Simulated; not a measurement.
Given this structure:

```xyz
4
Lattice="4.1103 0.0000 0.0000 0.0000 4.1103 0.0000 0.0000 0.0000 4.1103" Properties=species:S:1:pos:R:3 pbc="T T T"
Ti    0.0000    0.0000    0.0000
Ti    0.0000    2.0552    2.0552
Ti    2.0552    0.0000    2.0552
Ti    2.0552    2.0552    0.0000
```

### Interpret the file: composition, symmetry and coordination.

The element is titanium. Space group: Fm-3m (No. 225). Lattice: face-centred cubic. The structure type is face-centred cubic (Cu type). The cell holds four atoms. The Ti atoms are each bonded to twelve Ti in a cuboctahedral arrangement at 2.91 Å. The bonds build a three-dimensional framework.

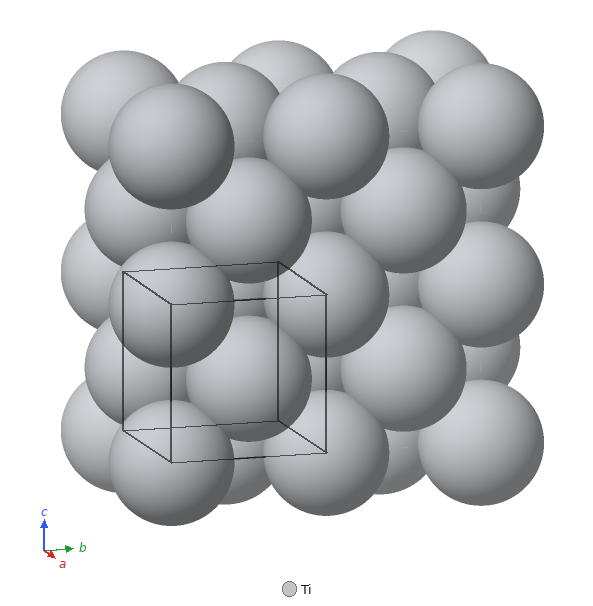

An orthographic space-filling view of the structure, slightly off an axis. One conventional unit cell is drawn solid; the view covers 1×2×2 cells.

It goes back to a structure as deposited in the Crystallography Open Database. Earlier steps of the study may have refined or changed the cell and positions. An electronic-structure calculation with the program was run on it.

A run of the r2SCAN single point behind this (2 atoms in its input) took 15 s on one thread of AMD EPYC (Zen 3), with a peak memory of 0.45 GiB. The host was shared, so the time is rough. The program was a development build.
